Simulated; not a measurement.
# Mg15PbO16 (cell with a defect): what the fields show

Input

```
crystal:
  lattice:
    - [-4.2535896552, -4.2535896552, 4.2535896552]
    - [4.2535896552, 4.2535896552, 4.2535896552]
    - [-4.2535896552, 4.2535896552, -4.2535896552]
  atoms:
    - { symbol: Pb, position: [0.75, 0.5, 0.75] }
    - { symbol: Mg, position: [0.0, 0.5, 0.5] }
    - { symbol: Mg, position: [0.75, 0.75, 0.5] }
    - { symbol: Mg, position: [0.25, 0.5, 0.25] }
    - { symbol: Mg, position: [0.0, 0.75, 0.25] }
    - { symbol: Mg, position: [0.75, 0.0, 0.25] }
    - { symbol: Mg, position: [0.5, 0.5, 0.0] }
    - { symbol: Mg, position: [0.25, 0.75, 0.0] }
    - { symbol: Mg, position: [0.0, 0.0, 0.0] }
    - { symbol: Mg, position: [0.75, 0.25, 0.0] }
    - { symbol: Mg, position: [0.5, 0.75, 0.75] }
    - { symbol: Mg, position: [0.25, 0.0, 0.75] }
    - { symbol: Mg, position: [0.0, 0.25, 0.75] }
    - { symbol: Mg, position: [0.5, 0.0, 0.5] }
    - { symbol: Mg, position: [0.25, 0.25, 0.5] }
    - { symbol: Mg, position: [0.5, 0.25, 0.25] }
    - { symbol: O, position: [0.0, 0.5, 0.0] }
    - { symbol: O, position: [0.25, 0.5, 0.75] }
    - { symbol: O, position: [0.0, 0.75, 0.75] }
    - { symbol: O, position: [0.5, 0.5, 0.5] }
    - { symbol: O, position: [0.25, 0.75, 0.5] }
    - { symbol: O, position: [0.0, 0.0, 0.5] }
    - { symbol: O, position: [0.75, 0.5, 0.25] }
    - { symbol: O, position: [0.5, 0.75, 0.25] }
    - { symbol: O, position: [0.25, 0.0, 0.25] }
    - { symbol: O, position: [0.0, 0.25, 0.25] }
    - { symbol: O, position: [0.75, 0.75, 0.0] }
    - { symbol: O, position: [0.5, 0.0, 0.0] }
    - { symbol: O, position: [0.25, 0.25, 0.0] }
    - { symbol: O, position: [0.75, 0.0, 0.75] }
    - { symbol: O, position: [0.5, 0.25, 0.75] }
    - { symbol: O, position: [0.75, 0.25, 0.5] }
  host:
    lattice:
      - [0.0, 2.1267948276, 2.1267948276]
      - [2.1267948276, 0.0, 2.1267948276]
      - [2.1267948276, 2.1267948276, 0.0]
    atoms:
      - { symbol: Mg, position: [0.0, 0.0, 0.0] }
      - { symbol: O, position: [0.5, 0.5, 0.5] }
basis:
  ecutwfc: 420
  xc_grid: 2
kpoints:
  mp_grid: { grid: [2, 2, 2], shift: [0.5, 0.5, 0.5] }
hamiltonian:
  xc: pbe
scf:
  occupations: { method: gaussian, width: 0.02 }
output:
  forces: true
  stress: false
  eigenvalues: true
  charged_corrections: { defect_position: [0.75, 0.5, 0.75] }
  write_density: true
  write_potential: true
  elf: true
  volumetric_format: npy
relax:
  adjacent_minimum: "off"
  f_tol: 0.03
  max_steps: 40
```

Command:

```sh
dft run input.yaml --threads 8 --pin off --max-ram 16384MiB --backend cpu --events-out ev --progress --plain --runs-dir out
```

The fields are those of the relaxed geometry.

All numbers below come from DFT PBE, scalar-relativistic, plane waves, PAW.

In a PAW calculation such maps are meaningful between the atoms, not at the nuclei.

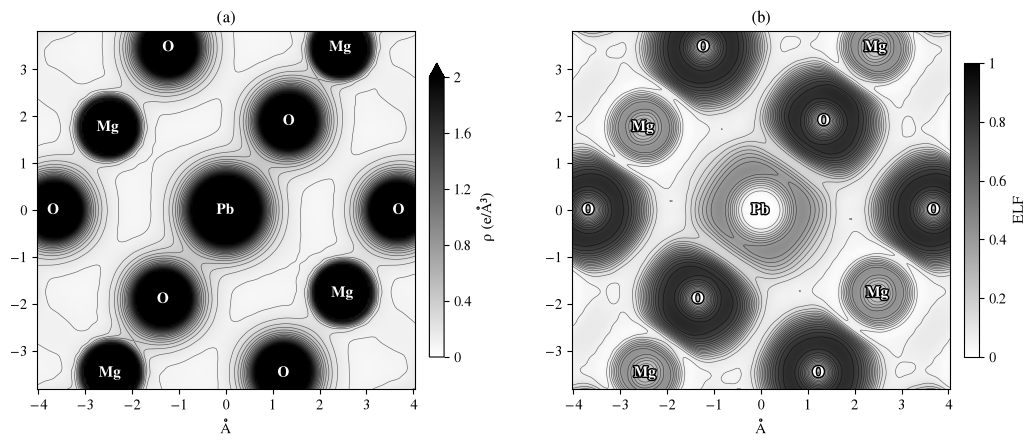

Figure 1. (a) valence electron density; (b) electron localisation function on the (100) plane of the calculation cell.

> What do the fields say about this system?

- The plane passes through Pb, Mg and O nuclei.
- Mg–O (1.93 Å): ρ at the midpoint is about 0.49 e/Å³; the ELF peaks at about 0.85 in the valence shell of O, 0.6 Å from its nucleus, and is about 0.35 at the midpoint: a closed-shell, largely ionic contact.
- Pb–O (2.33 Å): the density is about 0.47 e/Å³ at the midpoint; the ELF is about 0.20 at the midpoint: no shared electron pair shows on this line.
- Between the atoms the lowest density in this plane is 0.06 e/Å³.

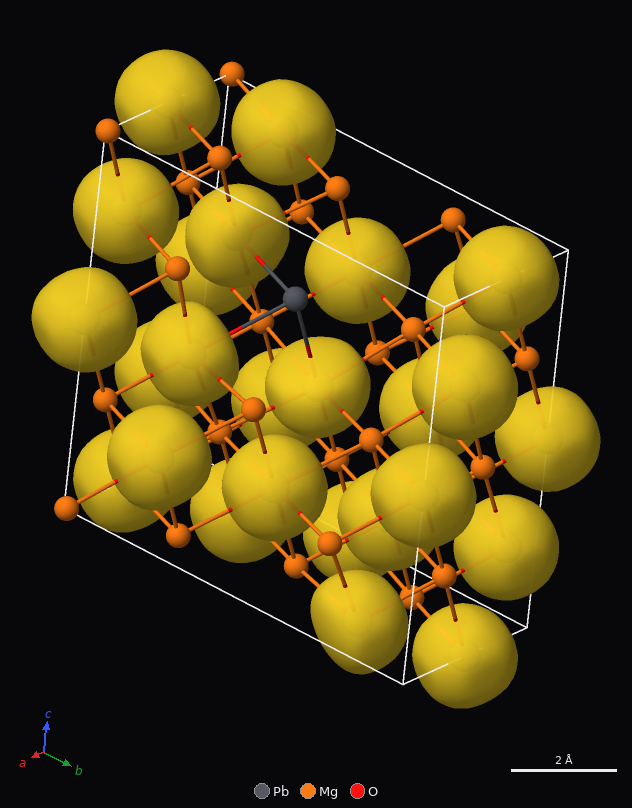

Figure 2. Isosurface of the ELF at 0.6 (yellow), seen slightly off an axis. Core shells and regions of very low density are left out. Sticks mark near contacts.

> What do the ELF domains correspond to?

The ELF exceeds this value in 16 regions wrapped around O (the valence shell of each), counted in one cell of 32 atoms. Regions shared between cells count once.

> Does the calculation give a band gap?

It is gapped, with a Kohn–Sham gap of 3.7 eV at the computed k-points, an upper bound to the gap of this method.

Run time: the PBE relaxation behind this (32 atoms in its input) took 7.3 s of wall time on 8 threads of Arm Neoverse V1, with a peak memory of 0.82 GiB. The machine was shared, and the program was a development build.
